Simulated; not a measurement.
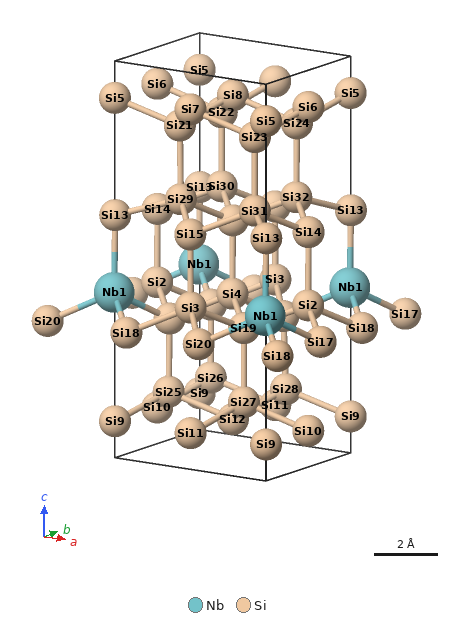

The input geometry of run 1 (ball-and-stick view of the cell of the calculation, seen slightly off an axis; bonded neighbours outside the cell are drawn too; atoms are numbered from 1 in the order of the input). An atom can appear more than once, as a periodic image. Near neighbours in the periodic cell (some may lie outside the picture): Nb has 4 Si at 2.47 to 2.48 Å; Si has 4 Si at 2.31 to 2.37 Å; Si has 1 Nb at 2.47 to 2.48 Å and 3 Si at 2.31 to 2.35 Å.

**Two runs on NbSi31**

System: NbSi31 (defect cell, 32 atoms in the cell, total charge +1).
Method of run 1: DFT PBE, scalar-relativistic, plane waves, PAW, spin-polarised.

The structure derives from an entry of the Crystallography Open Database. Text and figures count atoms from 1; the logs count them from 0 in places.

## Input, run 1
```yaml
crystal:
  lattice:
    - [7.5896, 0.0, 0.0]
    - [-3.7948, 6.572786, 0.0]
    - [0.0, 0.0, 12.7099]
  atoms:
    - { symbol: Nb, position: [-0.0041082799, -0.0016425475, 0.416817963], spin: 0.26 }
    - { symbol: Si, position: [-0.0010630063, 0.4999144933, 0.4073317846] }
    - { symbol: Si, position: [0.5005741244, 0.0023226913, 0.4076947556] }
    - { symbol: Si, position: [0.4992009528, 0.497196859, 0.4077146145] }
    - { symbol: Si, position: [-0.0002303081, 0.0002363954, 0.9071592133] }
    - { symbol: Si, position: [0.00015093, 0.500712489, 0.9073061043] }
    - { symbol: Si, position: [0.5001222093, 0.0002170079, 0.907471604] }
    - { symbol: Si, position: [0.5002267402, 0.5006049744, 0.9073372234] }
    - { symbol: Si, position: [0.000325062, 0.0004032151, 0.0920400794] }
    - { symbol: Si, position: [-0.0003677779, 0.5003352933, 0.0911594176] }
    - { symbol: Si, position: [0.5005144753, 0.0009415059, 0.0912512652] }
    - { symbol: Si, position: [0.5007785024, 0.5002592222, 0.0911186978] }
    - { symbol: Si, position: [0.001091695, 0.0014343049, 0.61163337], spin: 0.2 }
    - { symbol: Si, position: [0.0012960568, 0.5010764651, 0.5918568488] }
    - { symbol: Si, position: [0.4994339657, -0.0009009428, 0.5921613289] }
    - { symbol: Si, position: [0.4993939979, 0.5008628252, 0.5921706245] }
    - { symbol: Si, position: [0.1703305016, 0.3416494809, 0.3366249038], spin: 0.2 }
    - { symbol: Si, position: [0.1713406952, 0.8300511899, 0.3371277383], spin: 0.2 }
    - { symbol: Si, position: [0.6672139872, 0.3337934465, 0.3421205828] }
    - { symbol: Si, position: [0.6525573773, 0.8257263072, 0.3368831833], spin: 0.2 }
    - { symbol: Si, position: [0.3355748112, 0.1680883525, 0.8452616378] }
    - { symbol: Si, position: [0.3334195184, 0.6670421124, 0.8432092416] }
    - { symbol: Si, position: [0.8323111385, 0.1683629746, 0.8449395089] }
    - { symbol: Si, position: [0.8322606145, 0.6649310561, 0.8445191623] }
    - { symbol: Si, position: [0.1677950019, 0.3355456537, 0.1526170154] }
    - { symbol: Si, position: [0.1677784952, 0.8330082541, 0.1530531711] }
    - { symbol: Si, position: [0.6669380121, 0.3337091975, 0.1555763002] }
    - { symbol: Si, position: [0.665261213, 0.8329147306, 0.152974868] }
    - { symbol: Si, position: [0.3406720355, 0.1706136108, 0.659627453] }
    - { symbol: Si, position: [0.3333026914, 0.6669525175, 0.6565439514] }
    - { symbol: Si, position: [0.8301179497, 0.170667443, 0.6592091046] }
    - { symbol: Si, position: [0.8303785003, 0.6608781891, 0.6587106113] }
magnetization:
  spin_polarized: true
total_charge: 1
basis:
  ecutwfc: 420
  fft_grid_basis: typed
kpoints:
  mp_grid: { grid: [3, 3, 1] }
hamiltonian:
  xc: pbe
  pseudopotentials: { kind: paw }
scf:
  occupations: { method: gaussian, width: 0.05 }
output:
  forces: true
  stress: false
  eigenvalues: true
  bader: true
  write_density: true
  volumetric_format: npy
  populations: true
```

Launched with:
```bash
dft run input.yaml --threads 4 --pin off --max-ram 10240MiB --backend cpu --events-out ev --progress --plain --runs-dir out
```

Hardware: 4 threads of Arm Neoverse V2, 24 GiB of memory available, shared host.

## Output, shortened to warnings, some set-up lines, iterations and results (run 1)
```
WARN: the starting moments were not kept: the SCF closed with an absolute magnetisation of 5.0e-6 μB, where they sum to 1.06 μB in size (5 sites). That is at most 0.1 of that sum. Measured as dr2_m measures the in/out step, that magnetisation stands 9.3e-13 eV from none, at or under the dr2_threshold of 1.0e-7 eV: it is no larger than a step whose dr2_m would equal this threshold. The system may …
Basis set: ecut = 420 eV, 12427 PW (Γ), exchange–correlation on 108×108×180 points (8 copies of the dense FFT grid, shifted against one another)
Symmetry: 1 space group operations
k-points: 5 of 9 (time reversal used)
Initial density: superposition of atomic densities (chi_scale 0.1, normalization cell)
[...]
SCF iter   1: F=—  HF=-24259.644203 eV  |F-HF|=—  |Δ(HF+E_count)|=         —  Δρ=2.37e-2 (↑2.37e-2 ↓2.37e-2)  dr2=1.41e1  dr2_m=1.30e-2  M=0.230 μB ∫|m|=0.288 μB  β_m=0.30  …
SCF iter   2: F=—  HF=-24261.887925 eV  |F-HF|=—  |Δ(HF+E_count)|=    2.24e0  Δρ=1.77e-2 (↑1.75e-2 ↓1.77e-2)  dr2=7.44e0  dr2_m=1.35e-2  M=0.012 μB ∫|m|=0.131 μB  β_m=0.65  …
SCF iter   3: F=—  HF=-24265.330809 eV  |F-HF|=—  |Δ(HF+E_count)|=    3.44e0  Δρ=4.95e-3 (↑4.86e-3 ↓4.95e-3)  dr2=2.46e0  dr2_m=3.57e-4  M=-0.008 μB ∫|m|=0.031 μB  β_m=0.62  …
SCF iter   4: F=—  HF=-24265.233025 eV  |F-HF|=—  |Δ(HF+E_count)|=   9.78e-2  Δρ=1.49e-3 (↑1.29e-3 ↓1.49e-3)  dr2=1.05e-1  dr2_m=9.55e-4  M=-0.005 μB ∫|m|=0.028 μB  β_m=0.76  …
SCF iter   5: F=—  HF=-24265.300464 eV  |F-HF|=—  |Δ(HF+E_count)|=   6.74e-2  Δρ=4.99e-4 (↑4.99e-4 ↓4.86e-4)  dr2=7.97e-3  dr2_m=3.91e-5  M=-0.000 μB ∫|m|=0.009 μB  β_m=0.88  …
SCF iter   6: F=—  HF=-24265.311254 eV  |F-HF|=—  |Δ(HF+E_count)|=   1.08e-2  Δρ=1.53e-4 (↑1.53e-4 ↓1.53e-4)  dr2=1.69e-3  dr2_m=7.36e-7  M=-0.000 μB ∫|m|=0.003 μB  β_m=0.92  …
SCF iter   7: F=—  HF=-24265.312110 eV  |F-HF|=—  |Δ(HF+E_count)|=   8.56e-4  Δρ=5.11e-5 (↑5.09e-5 ↓5.11e-5)  dr2=4.65e-4  dr2_m=3.65e-8  M=-0.000 μB ∫|m|=0.001 μB  β_m=0.88  …
SCF iter   8: F=—  HF=-24265.312172 eV  |F-HF|=—  |Δ(HF+E_count)|=   6.23e-5  Δρ=2.06e-5 (↑1.83e-5 ↓2.06e-5)  dr2=1.60e-5  dr2_m=4.99e-8  M=0.000 μB ∫|m|=0.000 μB  β_m=0.87  …
SCF iter   9: F=—  HF=-24265.312563 eV  |F-HF|=—  |Δ(HF+E_count)|=   3.91e-4  Δρ=8.04e-6 (↑6.60e-6 ↓8.04e-6)  dr2=4.95e-6  dr2_m=2.81e-8  M=0.000 μB ∫|m|=0.000 μB  β_m=0.94  …
SCF iter  10: F=—  HF=-24265.312565 eV  |F-HF|=—  |Δ(HF+E_count)|=   2.20e-6  Δρ=1.96e-6 (↑1.87e-6 ↓1.96e-6)  dr2=1.83e-7  dr2_m=4.09e-10  M=0.000 μB ∫|m|=0.000 μB  β_m=0.92  …
SCF iter  11: F=—  HF=-24265.312566 eV  |F-HF|=—  |Δ(HF+E_count)|=   1.88e-7  Δρ=6.42e-7 (↑5.93e-7 ↓6.42e-7)  dr2=1.73e-8  dr2_m=5.83e-11  M=0.000 μB ∫|m|=0.000 μB  β_m=0.96  …
SCF iter  12: F=-24265.312566 eV  HF=-24265.312566 eV  |F-HF|=2.58e-10  |Δ(HF+E_count)|=   1.74e-8  Δρ=1.49e-7 (↑1.47e-7 ↓1.49e-7)  dr2=1.54e-9  dr2_m=1.59e-12  M=0.000 μB …
SCF 1 converged in 12 iterations: F = -24265.312566 eV  dr2 = 1.54e-9
WARN: the starting moments were not kept: the SCF closed with an absolute magnetisation of 5.0e-6 μB, where they sum to 1.06 μB in size (5 sites). That is at most 0.1 of that sum. Measured as dr2_m measures the in/out step, that magnetisation stands 9.3e-13 eV from none, at or under the …
SCF converged after 12 iterations
Magnetization: 0.0000 μB (68.0000 up, 68.0000 down)
Absolute magnetization: 0.0000 μB (∫|ρ↑−ρ↓|, with the PAW one-centre terms)
Spin contamination: 0.0000 ħ² per cell (⟨S²⟩ above its minimum at these occupations)
[...]
```

Run 2 used a changed input.

## The two runs side by side

```tsv
quantity	run 1	run 2
outcome	converged	converged
free energy per atom (eV)	−758.2910	−758.0828
gap on the mesh (eV)	0.18	0.00
net moment of the cell (μB)	0.00	0.56
absolute moment of the cell (μB)	0.00	0.62
largest force (eV/Å)	0.215	0.033
SCF iterations	12	10
irreducible k-points	5	5
plane waves at Γ	12427	12427
wall time (shared host)	2.5 min	2.5 min
```

Which change of the input explains these differences?

The change (lines with − go, lines with + come):
```diff
-total_charge: 1
```

The total energies belong to different systems, so their difference says nothing on which is more stable or more accurate. The gap of 0.18 eV on the mesh closes. The net moment of the cell goes from 0.00 to 0.56 μB. The largest force goes from 0.215 to 0.033 eV/Å. A charged cell is computed with a uniform neutralising background, so its energy and pressure depend on the cell and aren't those of a real crystal. The SCF takes 10 iterations against 12.

## Output, shortened to warnings, some set-up lines, iterations and results (run 2)
```
Basis set: ecut = 420 eV, 12427 PW (Γ), exchange–correlation on 108×108×180 points (8 copies of the dense FFT grid, shifted against one another)
Symmetry: 1 space group operations
k-points: 5 of 9 (time reversal used)
Initial density: superposition of atomic densities (chi_scale 0.1, normalization cell)
[...]
SCF iter   1: F=—  HF=-24252.572128 eV  |F-HF|=—  |Δ(HF+E_count)|=         —  Δρ=2.41e-2 (↑2.37e-2 ↓2.41e-2)  dr2=1.47e1  dr2_m=1.03e-2  M=0.554 μB ∫|m|=0.577 μB  β_m=0.30  …
SCF iter   2: F=—  HF=-24255.206519 eV  |F-HF|=—  |Δ(HF+E_count)|=    2.63e0  Δρ=1.79e-2 (↑1.75e-2 ↓1.79e-2)  dr2=7.52e0  dr2_m=7.39e-3  M=0.555 μB ∫|m|=0.578 μB  β_m=0.65  …
SCF iter   3: F=—  HF=-24258.590867 eV  |F-HF|=—  |Δ(HF+E_count)|=    3.38e0  Δρ=3.19e-3 (↑3.05e-3 ↓3.19e-3)  dr2=4.33e-1  dr2_m=3.21e-4  M=0.556 μB ∫|m|=0.594 μB  β_m=0.68  …
SCF iter   4: F=—  HF=-24258.599071 eV  |F-HF|=—  |Δ(HF+E_count)|=   8.20e-3  Δρ=9.40e-4 (↑9.40e-4 ↓9.29e-4)  dr2=2.51e-2  dr2_m=3.85e-5  M=0.556 μB ∫|m|=0.611 μB  β_m=0.84  …
SCF iter   5: F=—  HF=-24258.644155 eV  |F-HF|=—  |Δ(HF+E_count)|=   4.51e-2  Δρ=2.97e-4 (↑2.97e-4 ↓2.94e-4)  dr2=3.41e-3  dr2_m=2.27e-6  M=0.556 μB ∫|m|=0.617 μB  β_m=0.92  …
SCF iter   6: F=—  HF=-24258.648081 eV  |F-HF|=—  |Δ(HF+E_count)|=   3.93e-3  Δρ=7.80e-5 (↑7.80e-5 ↓7.66e-5)  dr2=5.70e-4  dr2_m=1.69e-7  M=0.556 μB ∫|m|=0.620 μB  β_m=0.93  …
SCF iter   7: F=—  HF=-24258.648310 eV  |F-HF|=—  |Δ(HF+E_count)|=   2.29e-4  Δρ=2.27e-5 (↑2.27e-5 ↓2.24e-5)  dr2=4.39e-5  dr2_m=7.47e-9  M=0.556 μB ∫|m|=0.620 μB  β_m=0.94  …
SCF iter   8: F=—  HF=-24258.648713 eV  |F-HF|=—  |Δ(HF+E_count)|=   4.03e-4  Δρ=7.44e-6 (↑7.44e-6 ↓7.37e-6)  dr2=3.16e-6  dr2_m=1.59e-9  M=0.556 μB ∫|m|=0.620 μB  β_m=0.97  …
SCF iter   9: F=—  HF=-24258.648715 eV  |F-HF|=—  |Δ(HF+E_count)|=   2.51e-6  Δρ=2.67e-6 (↑2.67e-6 ↓2.47e-6)  dr2=5.50e-7  dr2_m=9.03e-10  M=0.556 μB ∫|m|=0.620 μB  β_m=0.99  …
SCF iter  10: F=-24258.648715 eV  HF=-24258.648715 eV  |F-HF|=4.70e-8  |Δ(HF+E_count)|=   2.94e-7  Δρ=1.09e-6 (↑1.09e-6 ↓1.06e-6)  dr2=8.98e-8  dr2_m=2.77e-11  M=0.556 μB …
SCF 1 converged in 10 iterations: F = -24258.648715 eV  dr2 = 8.98e-8
SCF converged after 10 iterations
Magnetization: 0.5557 μB (68.7778 up, 68.2222 down)
Absolute magnetization: 0.6211 μB (∫|ρ↑−ρ↓|, with the PAW one-centre terms)
Spin contamination: 0.0086 ħ² per cell (⟨S²⟩ above its minimum at these occupations)
Per-site moments (μB) at R_I (Å): [(0.25844605147024835, 1.0208657101675753), (0.0034402579313592193, 0.9621832270604072), (0.0035665018809330957, 0.9622260353108547), (0.0035482063662811616, 0.9621486518485738), (-0.00015909245816503908, 0.9665658124707487), (0.0008100712123415156, …
Free energy (F): -24258.648715 eV
Harris-Foulkes:  -24258.648715 eV  (|F-HF|=4.70e-8)
Internal energy: -24258.643205 eV  (E = F + TS)
E sigma→0 (E₀):  -24258.645960 eV
Entropy (-TS):   -0.005510 eV (-0.172 meV/atom)
Fermi energy:    6.797290 eV
--- Per-component energies (eV) ---
  E_band       = -23.869702
  E_kinetic    = 1657.379995
  E_local      = -2402.373646  (includes V_loc(G=0)·N_el)
  E_nonlocal   = 933.242780
  E_hartree    = 820.531740
  E_xc         = -1890.236625
  E_vxc        = -1666.881635  (∫ρ·V_xc dr)
  E_paw        = -18971.816408  (= ΣΔE_a)
  E_vpaw       = -186.293748  (= ΣTr[D̂ρ^β])
  E_aug_tail   = 0.000188  (compensation charges beyond the density's cutoff)
  E_ewald      = -4405.371228
  E_smearing   = -0.005510  (= −TS)
  E_closure    = -0.000000  (closes the sum)
  Σ components = -24258.648715   (vs F -24258.648715, Δ=0.00e0)
--- Forces (eV/Å), atoms counted from 1 ---
  atom   1  Nb    -0.00600726    -0.00269346     0.00742433
[...]
```

For both runs: The k-point mesh may be coarse for a cell of this size, so the results may not be converged. For run 1: Warnings: starting moments were lost or changed. The cell is charged and computed with a neutralising background, so its energy and pressure depend on the cell and aren't those of a real crystal. The mesh needn't hold the band edges, so the true gap of this method can differ.
